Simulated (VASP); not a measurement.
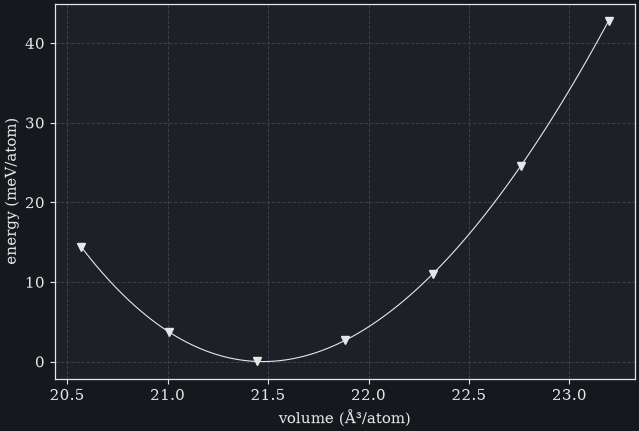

The figure shows the energy against volume.

How it was computed, with VASP 6.6.1: plane-wave DFT, no spin polarisation; energies at scaled volumes of the given cell, shape and fractions fixed, counted from the fit's minimum, third-order Birch-Murnaghan fit. Level: PBEsol.

For which of these solids was it computed?
A. TaRu, P4/mmm (No. 123)
B. Hf, Fm-3m (No. 225)
C. MgB₂, P6/mmm (No. 191)

Answer. B, Hf: energy from 0.01 meV/atom to 42.76 meV/atom, V0 21.47 Å³/atom, B0 113 GPa. The others give: MgB₂, energy from 0.00 meV/atom to 26.99 meV/atom, V0 9.491 Å³/atom, B0 157 GPa; TaRu, energy from 0.04 meV/atom to 73.57 meV/atom, V0 15.51 Å³/atom, B0 275 GPa.

For MgB₂, limits of the calculation: the atomic fractions, and in a volume scan the shape, are frozen while scaling, which makes layered, chain and framework solids too stiff.

For TaRu, limits of the calculation: the atomic fractions, and in a volume scan the shape, are frozen while scaling, which makes layered, chain and framework solids too stiff.

Wall times: PBEsol single point (3 runs), 14 to 28 s each; PBEsol equation of state (19 runs), 14 s to 3.5 min each. They ran on one MPI rank of AMD EPYC 7R43 (Zen 3) or Intel Xeon Platinum 8259CL (Skylake/Cascade Lake). Launch command: `mpirun -np 1 vasp_std > vasp.out`. This isn't a like-for-like benchmark. The hosts were shared, so the times are rough.
